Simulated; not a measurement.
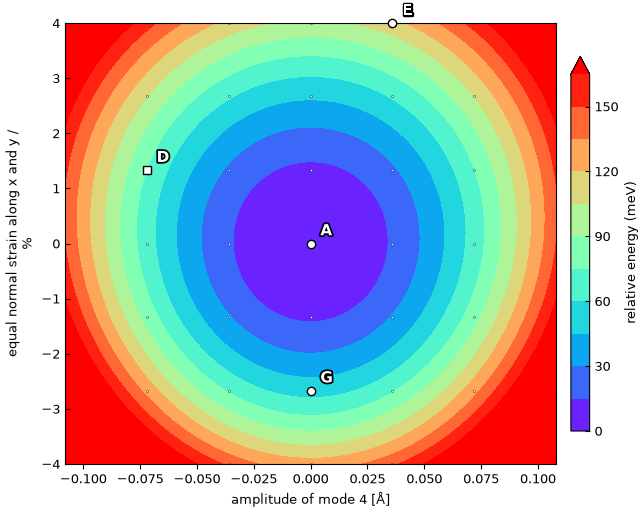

Al2Cu (Fm-3m, No. 225; 3 atoms in the cell). 
- The energy is mapped over a normal mode and a strain (zone-centre modes of the 3-atom cell of this scan).
- First axis: amplitude of mode 4 (265 cm⁻¹), largest displacement in the unstrained cell. Second axis: equal normal strain along x and y.
- Nothing is relaxed (the pattern is fixed in fractional coordinates).
- The grid has 7 × 7 points; 28 points were computed and 21 follow by symmetry.
- Points are written as (first, second).
- Energies: meV per cell, counted from the lowest grid point.
- All numbers below come from an electronic-structure code, DFT PBEsol, scalar-relativistic, plane waves, PAW. Settings: cutoff 520 eV, k-mesh 14×14×14, gaussian smearing 0.15 eV, no spin polarisation.

The picture shows filled contours, dots at the grid points, one colour for all values above the top of the scale, lettered points. Between grid points the surface is interpolated.

**Is D the lowest point of the computed grid?**

No. D lies 75 meV above the lowest grid point, which is at (0.000 Å, 0.00 %).

**What kind of point is each of A, D, G: minimum, saddle, maximum or slope?**

A: minimum; D: on a slope; G: on a slope. (In these two coordinates alone; a stationary point may lie a little off the grid point.)

**Rank the lettered points by energy, lowest first.**

A (0 meV), G (55 meV), D (75 meV), E (115 meV).

PAW datasets: the set soft_1.

Timing: the run behind this (3 atoms in its input) took 19 min on 2 threads of Arm Neoverse N1. Command: `dft run input.yaml --threads 2 --pin off --max-ram 4096MiB --backend cpu --events-out ev --progress --plain --runs-dir out`. The host was shared with other jobs. The program was a development build.
